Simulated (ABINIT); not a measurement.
## Run report: ScTe, fields calculation (part 1 of 2)

- system: ScTe (P6₃/mmc, 4 atoms in the cell)
- method: Kohn-Sham DFT of a periodic cell, PBE with D3, DFT+U, JTH PAW PBE v2.0, no spin polarisation (ABINIT 10.8.3)

The structure derives from an entry of the Crystallography Open Database.

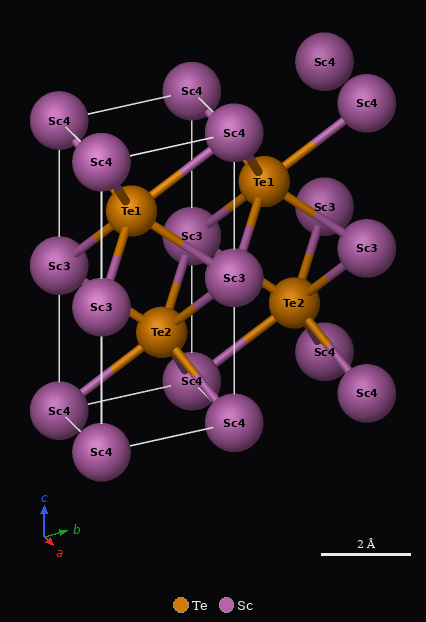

Figure 1. The input geometry (ball-and-stick view of the cell of the calculation, repeated 1 × 2 × 1, seen slightly off an axis; atoms are numbered from 1 in the order of the input). Near neighbours in the crystal (not all of them lie inside the picture): Te has 6 Sc at 2.92 Å; Sc has 6 Te at 2.92 Å.

### Input
```
# Pseudopotentials
pp_dirpath "./"
pseudos "Te.GGA_PBE-JTH.xml, Sc.GGA_PBE-JTH.xml"

# Structure
acell 4.122 4.122 6.735 Angstrom
rprim
     1.0000000000     0.0000000000     0.0000000000
    -0.5000000000     0.8660254038     0.0000000000
     0.0000000000     0.0000000000     1.0000000000
ntypat 2
znucl 52 21
natom 4
typat 1 1 2 2
xred
     0.6666666667     0.3333333333     0.7500000000
     0.3333333333     0.6666666667     0.2500000000
     0.0000000000     0.0000000000     0.5000000000
     0.0000000000     0.0000000000     0.0000000000

# Plane-wave basis
ecut 15.0
pawecutdg 30.0

# k points
kptopt 2
ngkpt 8 8 4
nshiftk 1
shiftk 0.0 0.0 0.0

# Exchange and correlation
ixc 11
vdw_xc 6

# Bands and occupations
nband 19
occopt 1

# DFT+U
usepawu 1
lpawu -1 2
upawu 0.0 4.0 eV
jpawu 0.0 0.0 eV
usedmatpu 5
dmatpawu
    0.00642  -0.00427  -0.01022   0.05175  -0.01918
   -0.00427   0.00284   0.00679  -0.03442   0.01276
   -0.01022   0.00679   0.01626  -0.08235   0.03052
    0.05175  -0.03442  -0.08235   0.41717  -0.15462
   -0.01918   0.01276   0.03052  -0.15462   0.05731

    0.00000   0.00000   0.00000   0.00000   0.00000
    0.00000   0.00000   0.00000   0.00000   0.00000
    0.00000   0.00000   0.00000   0.00000   0.00000
    0.00000   0.00000   0.00000   0.00000   0.00000
    0.00000   0.00000   0.00000   0.00000   0.00000

# Spin
nsym 1

# SCF cycle
nstep 100
tolvrs 1.0e-7
diemac 6.0

# Output
iomode 3
prtwf 0
prteig 0
prtebands 0
enunit 2
prtden 1
prtvha 1
prtvclmb 1
prtpot 1
```

Hardware: 1 thread of AMD EPYC (Zen 3), 192 GiB of memory available, shared host.

Launch command:
```bash
abinit run.abi > log 2>&1
```

### Log
```
.Version 10.8.3 of ABINIT
 Symmetries : space group P1 (#  1); Bravais aP (primitive triclinic)
================================================================================
 Values of the parameters that define the memory need of the present run
     intxc =       0    ionmov =       0      iscf =      17    lmnmax =      18
     lnmax =       6     mgfft =      48  mpssoang =       3    mqgrid =    3139
     natom =       4  nloc_mem =       2    nspden =       1   nspinor =       1
    nsppol =       1      nsym =       1    n1xccc =       1    ntypat =       2
    occopt =       1   xclevel =       2
       mpw =        1867          nfft =       43200          nkpt =         132
 PAW method is used; the additional fine FFT grid is defined by:
   mgfftf=        64    nfftf =    102400
================================================================================
================================================================================

--------------------------------------------------------------------------------
------------- Echo of variables that govern the present computation ------------
--------------------------------------------------------------------------------
 -outvars: echo values of preprocessed input variables --------
            acell      7.7894510910E+00  7.7894510910E+00  1.2727305458E+01 Bohr
              amu      1.27600000E+02  4.49559100E+01
           diemac      6.00000000E+00
         dmatpawu        0.00642   -0.00427   -0.01022    0.05175   -0.01918
                        -0.00427    0.00284    0.00679   -0.03442    0.01276
                        -0.01022    0.00679    0.01626   -0.08235    0.03052
                         0.05175   -0.03442   -0.08235    0.41717   -0.15462
                        -0.01918    0.01276    0.03052   -0.15462    0.05731
                         0.00000    0.00000    0.00000    0.00000    0.00000
                         0.00000    0.00000    0.00000    0.00000    0.00000
                         0.00000    0.00000    0.00000    0.00000    0.00000
                         0.00000    0.00000    0.00000    0.00000    0.00000
                         0.00000    0.00000    0.00000    0.00000    0.00000
             ecut      1.50000000E+01 Hartree
           enunit           2
                       outvar_i_n : Printing only first  50 k-points.
              ixc          11
                       outvar_i_n : Printing only first  50 k-points.
           kptopt           2
         kptrlatt        8    0    0      0    8    0      0    0    4
          kptrlen      5.09092218E+01
            lpawu          -1       2
            natom           4
            nband          19
            ngfft          30      30      48
          ngfftdg          40      40      64
             nkpt         132
            nstep         100
             nsym           1
           ntypat           2
        pawecutdg      3.00000000E+01 Hartree
         pawxcdev           0
        prtebands           0
           prteig           0
           prtpot           1
         prtvclmb           1
           prtvha           1
            prtwf           0
            rprim      1.0000000000E+00  0.0000000000E+00  0.0000000000E+00
                      -5.0000000000E-01  8.6602540380E-01  0.0000000000E+00
                       0.0000000000E+00  0.0000000000E+00  1.0000000000E+00
          spgroup           1
           tolvrs      1.00000000E-07
            typat      1  1  2  2
            upawu      0.00000000E+00  1.46997289E-01 Hartree
        usedmatpu           5
          usepawu           1
           useylm           1
           vdw_xc           6
                       outvars : Printing only first  50 k-points.
           xangst      2.0610000002E+00  1.1899189047E+00  5.0512500000E+00
                      -2.0609998544E-10  2.3798378098E+00  1.6837500000E+00
                       0.0000000000E+00  0.0000000000E+00  3.3675000000E+00
                       0.0000000000E+00  0.0000000000E+00  0.0000000000E+00
            xcart      3.8947255459E+00  2.2486208419E+00  9.5454790935E+00
                      -3.8947252703E-10  4.4972416845E+00  3.1818263645E+00
                       0.0000000000E+00  0.0000000000E+00  6.3636527290E+00
                       0.0000000000E+00  0.0000000000E+00  0.0000000000E+00
             xred      6.6666666670E-01  3.3333333330E-01  7.5000000000E-01
                       3.3333333330E-01  6.6666666670E-01  2.5000000000E-01
                       0.0000000000E+00  0.0000000000E+00  5.0000000000E-01
                       0.0000000000E+00  0.0000000000E+00  0.0000000000E+00
            znucl       52.00000   21.00000

================================================================================

 chkinp: Checking input parameters for consistency.

================================================================================
== DATASET  1 ==================================================================

--- !DatasetInfo
iteration_state: {dtset: 1, }
dimensions: {natom: 4, nkpt: 132, mband: 19, nsppol: 1, nspinor: 1, nspden: 1, mpw: 1867, }
cutoff_energies: {ecut:  15.0, pawecutdg:  30.0, }
electrons: {nelect:   3.40000000E+01, charge:   0.00000000E+00, occopt:   1.00000000E+00, tsmear:   1.00000000E-02, }
meta: {optdriver: 0, ionmov: 0, optcell: 0, iscf: 17, paral_kgb: 0, }
...

 Exchange-correlation functional for the present dataset will be:
  GGA: Perdew-Burke-Ernzerhof functional - ixc=11
  J.P.Perdew, K.Burke, M.Ernzerhof, PRL 77, 3865 (1996)

 Real(R)+Recip(G) space primitive vectors, cartesian coordinates (Bohr,Bohr^-1):
 R(1)=  7.7894511  0.0000000  0.0000000  G(1)=  0.1283788  0.0741195  0.0000000
 R(2)= -3.8947255  6.7458625  0.0000000  G(2)=  0.0000000  0.1482390  0.0000000
 R(3)=  0.0000000  0.0000000 12.7273055  G(3)=  0.0000000  0.0000000  0.0785712
 Unit cell volume ucvol=  6.6877620E+02 bohr^3
 Angles (23,13,12)=  9.00000000E+01  9.00000000E+01  1.20000000E+02 degrees

 Coarse grid specifications (used for wave-functions):

 getcut: wavevector=  0.0000  0.0000  0.0000  ngfft=  30  30  48
         ecut(hartree)=     15.000   => boxcut(ratio)=   2.16319

 Fine grid specifications (used for densities):

 getcut: wavevector=  0.0000  0.0000  0.0000  ngfft=  40  40  64
         ecut(hartree)=     30.000   => boxcut(ratio)=   2.03947

--- Pseudopotential description ------------------------------------------------
- pspini: atom type   1  psp file is ./Te.GGA_PBE-JTH.xml
 Pseudopotential format is: paw10
 basis_size (lnmax)=  4 (lmn_size=  8), orbitals=   0   0   1   1
 Spheres core radius: rc_sph= 2.31107438
 Shapefunction is SIN type: shapef(r)=[sin(pi*r/rshp)/(pi*r/rshp)]**2
 Radius for shape functions =  2.10488624
 Compensation charge density is not taken into account in XC energy/potential

- pspini: atom type   2  psp file is ./Sc.GGA_PBE-JTH.xml
 Pseudopotential format is: paw10
 basis_size (lnmax)=  6 (lmn_size= 18), orbitals=   0   0   1   1   2   2
 Spheres core radius: rc_sph= 2.41050872
 Shapefunction is BESSEL type: shapef(r,l)=aa(1,l)*jl(q(1,l)*r)+aa(2,l)*jl(q(2,l)*r)
 Radius for shape functions =  2.10063212
 Compensation charge density is not taken into account in XC energy/potential

   8.55779813E+03                                ecore*ucvol(ha*bohr**3)
--------------------------------------------------------------------------------

 ******************************************
 DFT+U Method used: FLL
 ******************************************

================================================================================

--- !BeginCycle
iteration_state: {dtset: 1, }
solver: {iscf: 17, nstep: 100, nline: 4, wfoptalg: 10, }
tolerances: {tolvrs: 1.00E-07, }
...
```

Run time: the ABINIT run behind this (4 atoms in its input) needed 11 min of wall time on one thread of AMD EPYC 7R43 (Zen 3). The machine was shared, so the time is rough.
